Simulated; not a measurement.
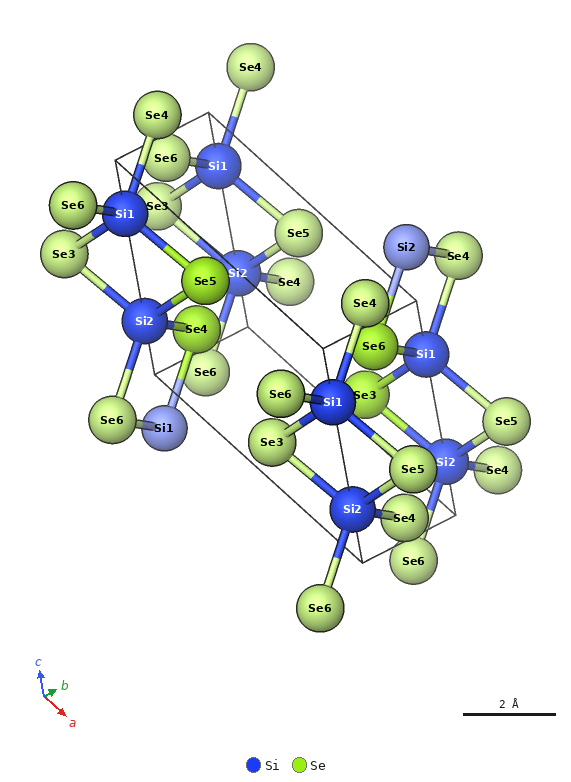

Figure 1. The structure (ball-and-stick view of the cell of the calculation, seen slightly off an axis; neighbours outside the cell are drawn fainter; atoms are numbered from 1 in the order of the input). An atom can appear more than once, as a periodic image. Near neighbours in the periodic cell (some may lie outside the picture): Si has 4 Se at 2.28 Å; Se has 2 Si at 2.28 Å.

## SiSe₂: one change and its effect

System: SiSe₂ (6 atoms in the cell).
Method of the first run: DFT, PBE, plane waves, PAW, no spin polarisation.

The structure derives from a Materials Project entry. The geometry comes from this level: r2scan-rvv10. Text and figures count atoms from 1; the logs count them from 0 in places.

### The input, the first run
```yaml
crystal:
  lattice:
    - [4.1380761813, -4.7977417798, -0.6030545124]
    - [4.1380761813, 4.7977417798, -0.6030545124]
    - [-3.4429589045, 0.0, 4.7260215951]
  atoms:
    - { symbol: Si, position: [1.0000023301, -2.3301e-06, 0.75] }
    - { symbol: Si, position: [-2.3301e-06, 1.0000023301, 0.25] }
    - { symbol: Se, position: [0.660557467, 0.9087471449, 0.2846221378] }
    - { symbol: Se, position: [0.0912528551, 0.339442533, 0.2153778622] }
    - { symbol: Se, position: [0.339442533, 0.0912528551, 0.7153778622] }
    - { symbol: Se, position: [0.9087471449, 0.660557467, 0.7846221378] }
kpoints:
  mp_grid: { grid: [6, 6, 6] }
  band_path:
    path:
      - [0.0, 0.0, 0.0]
      - [0.5, 0.5, -0.5]
      - [0.750099882, 0.249900118, -0.5]
      - [0.249900118, -0.249900118, -0.5]
      - [0.0, 0.0, -0.5]
      - [0.5, -0.5, 0.0]
      - [0.5, 0.0, -0.5]
      - [0.0, -0.5, 0.0]
      - [0.291667, 0.296875, 0.0]
    npoints: 1
hamiltonian:
  xc: pbe
scf:
  occupations: { method: fixed }
  n_extra_bands: 5
output:
  forces: true
  stress: true
  eigenvalues: true
```

Command:
```bash
dft run input.yaml --threads 2 --pin off --max-ram 3686MiB --backend cpu --events-out ev --progress --plain --runs-dir out
```

Hardware: 2 threads of Arm Neoverse V2, 24 GiB of memory available, shared host.

### Output, shortened to warnings, some set-up lines, iterations and results (the first run)
```
Basis set: ecut = 420 eV, 3265 PW (Γ), exchange–correlation on 90×90×80 points (8 copies of the dense FFT grid, shifted against one another)
Symmetry: 4 space group operations
k-points: 68 of 216
Initial density: superposition of atomic densities (neutral atoms: chi_scale 0, normalization atom), corrected by the library's trained network
[...]
SCF iter   1: F=—  HF=-23150.536697 eV  |F-HF|=—  |Δ(HF+E_count)|=         —  Δρ=1.16e-3  dr2=1.88e-3  ethr=1.77e-3  ⟨swp⟩=4.8  Hψ=9669  notcnv=0  defer=187
SCF iter   2: F=—  HF=-23150.537784 eV  |F-HF|=—  |Δ(HF+E_count)|=   1.09e-3  Δρ=6.30e-4  dr2=5.23e-4  ethr=2.61e-6  ⟨swp⟩=2.1  Hψ=4288  notcnv=0  defer=204
SCF iter   3: F=—  HF=-23150.538368 eV  |F-HF|=—  |Δ(HF+E_count)|=   5.83e-4  Δρ=1.33e-4  dr2=4.91e-5  ethr=7.26e-7  ⟨swp⟩=2.0  Hψ=3945  notcnv=0  defer=203
SCF iter   4: F=—  HF=-23150.538408 eV  |F-HF|=—  |Δ(HF+E_count)|=   3.98e-5  Δρ=5.52e-5  dr2=6.77e-6  ethr=6.82e-8  ⟨swp⟩=2.0  Hψ=3502  notcnv=0  defer=168
SCF iter   5: F=—  HF=-23150.538414 eV  |F-HF|=—  |Δ(HF+E_count)|=   6.03e-6  Δρ=1.16e-5  dr2=3.61e-7  ethr=9.40e-9  ⟨swp⟩=2.0  Hψ=3808  notcnv=0  defer=173
SCF iter   6: F=-23150.538414 eV  HF=-23150.538414 eV  |F-HF|=1.15e-8  |Δ(HF+E_count)|=   4.03e-7  Δρ=3.51e-6  dr2=2.82e-8  ethr=1.39e-10  ⟨swp⟩=11.9  Hψ=14255  notcnv=0
SCF 1 converged in 6 iterations: F = -23150.538414 eV  dr2 = 2.82e-8
NSCF: frozen V_eff on 9 k-points
SCF converged after 6 iterations
Free energy (F): -23150.538414 eV
Harris-Foulkes:  -23150.538414 eV  (|F-HF|=1.15e-8)
Internal energy: -23150.538414 eV  (E = F + TS)
E sigma→0 (E₀):  -23150.538414 eV
Fermi energy:    4.756326 eV
--- Per-component energies (eV) ---
  E_band       = -1711.517617
  E_kinetic    = 558.767982
  E_local      = -11266.956403  (includes V_loc(G=0)·N_el)
  E_nonlocal   = -2333.454813
  E_hartree    = 5472.724196
  E_xc         = -528.459651
  E_vxc        = -487.627987  (∫ρ·V_xc dr)
  E_paw        = -8669.700488  (= ΣΔE_a)
  E_vpaw       = 872.313241  (= ΣTr[D̂ρ^β])
  E_aug_tail   = -0.002328  (compensation charges beyond the density's cutoff)
  E_ewald      = -6383.456911
  E_smearing   = -0.000000  (= −TS)
  E_closure    = 0.000000  (closes the sum)
  Σ components = -23150.538414   (vs F -23150.538414, Δ=0.00e0)
--- Forces (eV/Å), atoms counted from 1 ---
  atom   1  Si     0.00000000     0.00001376    -0.00000000
  atom   2  Si    -0.00000000    -0.00001376     0.00000000
  atom   3  Se    -0.15162003     0.17495328    -0.11047255
  atom   4  Se     0.15162003     0.17495328     0.11047255
  atom   5  Se     0.15162003    -0.17495328     0.11047255
  atom   6  Se    -0.15162003    -0.17495328    -0.11047255
  max |Σ_I F_I| component: 2.78e-17 eV/Å
--- Stress (GPa, compression-positive) ---
        2.303011      -0.000000      -0.048906
       -0.000000       2.212007       0.000000
       -0.048905       0.000000       2.334627
  P = ⅓ Tr σ = 2.2832 GPa (22.832 kbar)
```

The second run used a changed input.

### The two runs side by side

```tsv
quantity	the first run	the second run
outcome	converged	converged
free energy per atom (eV)	−3858.4231	−3865.6175
gap on the mesh (eV)	1.71	2.06
pressure (GPa)	2.28	0.61
largest force (eV/Å)	0.257	0.058
SCF iterations	6	7
irreducible k-points	68	68
plane waves at Γ	3265	4285
wall time (shared host)	13 s	28 s
```

Which change of the input explains these differences?

The change (lines with − go, lines with + come):
```diff
-  xc: pbe
+  xc: r2scan
```

The total energies belong to different methods, so their difference says nothing on which is more stable or more accurate. The gap on the mesh goes from 1.71 to 2.06 eV. The pressure goes from 2.28 to 0.61 GPa. The largest force goes from 0.257 to 0.058 eV/Å. The functional changes from PBE to r2SCAN. The SCF takes 7 iterations against 6. The default cutoff goes from 420 to 500 eV with the change. The plane waves at Γ go from 3265 to 4285. On the same kind of shared host the second run took about 2.1 times as long.

### Output, shortened to warnings, some set-up lines, iterations and results (the second run)
```
Basis set: ecut = 500 eV, 4285 PW (Γ), exchange–correlation on 192×192×180 points (64 copies of the dense FFT grid, shifted against one another)
Symmetry: 4 space group operations
k-points: 68 of 216
Initial density: superposition of atomic densities (neutral atoms: chi_scale 0, normalization atom), corrected by the library's trained network
[...]
SCF iter   1: F=—  HF=-23193.682255 eV  |F-HF|=—  |Δ(HF+E_count)|=         —  Δρ=4.38e-3  dr2=8.46e-2  dr2_τ=3.41e-2  ethr=1.77e-3  ⟨swp⟩=4.9  Hψ=9754  notcnv=0  defer=191
SCF iter   2: F=—  HF=-23193.706020 eV  |F-HF|=—  |Δ(HF+E_count)|=   2.38e-2  Δρ=2.07e-3  dr2=1.06e-2  dr2_τ=3.43e-4  ethr=1.18e-4  ⟨swp⟩=3.9  Hψ=6018  notcnv=0  defer=204
SCF iter   3: F=—  HF=-23193.704830 eV  |F-HF|=—  |Δ(HF+E_count)|=   1.19e-3  Δρ=8.15e-4  dr2=9.10e-4  dr2_τ=1.95e-5  ethr=1.47e-5  ⟨swp⟩=3.0  Hψ=3806  notcnv=0  defer=204
SCF iter   4: F=—  HF=-23193.704849 eV  |F-HF|=—  |Δ(HF+E_count)|=   1.87e-5  Δρ=2.61e-4  dr2=7.31e-5  dr2_τ=1.13e-6  ethr=1.26e-6  ⟨swp⟩=2.0  Hψ=3944  notcnv=0  defer=204
SCF iter   5: F=—  HF=-23193.704857 eV  |F-HF|=—  |Δ(HF+E_count)|=   8.14e-6  Δρ=4.71e-5  dr2=3.45e-6  dr2_τ=3.56e-8  ethr=1.01e-7  ⟨swp⟩=2.0  Hψ=3518  notcnv=0  defer=198
SCF iter   6: F=—  HF=-23193.704860 eV  |F-HF|=—  |Δ(HF+E_count)|=   2.95e-6  Δρ=9.40e-6  dr2=1.97e-7  dr2_τ=2.12e-9  ethr=4.80e-9  ⟨swp⟩=2.0  Hψ=3808  notcnv=0  defer=203
SCF iter   7: F=-23193.704860 eV  HF=-23193.704860 eV  |F-HF|=3.34e-9  |Δ(HF+E_count)|=   1.69e-7  Δρ=1.46e-6  dr2=7.33e-9  dr2_τ=8.30e-11  ethr=1.39e-10  ⟨swp⟩=12.1  …
SCF 1 converged in 7 iterations: F = -23193.704860 eV  dr2 = 7.33e-9
NSCF: frozen V_eff on 9 k-points
SCF converged after 7 iterations
Free energy (F): -23193.704860 eV
Harris-Foulkes:  -23193.704860 eV  (|F-HF|=3.34e-9)
Internal energy: -23193.704860 eV  (E = F + TS)
E sigma→0 (E₀):  -23193.704860 eV
Fermi energy:    4.459884 eV
--- Per-component energies (eV) ---
  E_band       = -1769.800472
  E_kinetic    = 558.840143
  E_local      = -11266.154042  (includes V_loc(G=0)·N_el)
  E_nonlocal   = -2334.142374
  E_hartree    = 5473.707279
  E_xc         = -497.088624
  E_vxc        = -525.167849  (∫ρ·V_xc dr)
  E_paw        = -8738.197581  (= ΣΔE_a)
  E_vpaw       = 823.588449  (= ΣTr[D̂ρ^β])
  E_aug_tail   = -0.000804  (compensation charges beyond the density's cutoff)
  E_vtau       = 25.821439  (kinetic-family band-sum trace: ∫τ·v_τ [+ j·A + Jᵃ·Aᵃ] dr)
  E_ewald      = -6383.456911
  E_core_change = -7.211947  (= ΣΔE_core)
  E_smearing   = -0.000000  (= −TS)
  E_closure    = -0.000000  (closes the sum)
  Σ components = -23193.704860   (vs F -23193.704860, Δ=0.00e0)
--- Forces (eV/Å), atoms counted from 1 ---
  atom   1  Si     0.00000000     0.00001967    -0.00000000
  atom   2  Si    -0.00000000    -0.00001967     0.00000000
  atom   3  Se     0.03725595    -0.03487824     0.02714779
  atom   4  Se    -0.03725595    -0.03487824    -0.02714779
  atom   5  Se    -0.03725595     0.03487824    -0.02714779
  atom   6  Se     0.03725595     0.03487824     0.02714779
  max |Σ_I F_I| component: 6.94e-18 eV/Å
--- Stress (GPa, compression-positive) ---
        0.586803      -0.000000       0.033041
       -0.000000       0.675751       0.000000
        0.033041       0.000000       0.565641
  P = ⅓ Tr σ = 0.6094 GPa (6.094 kbar)
```
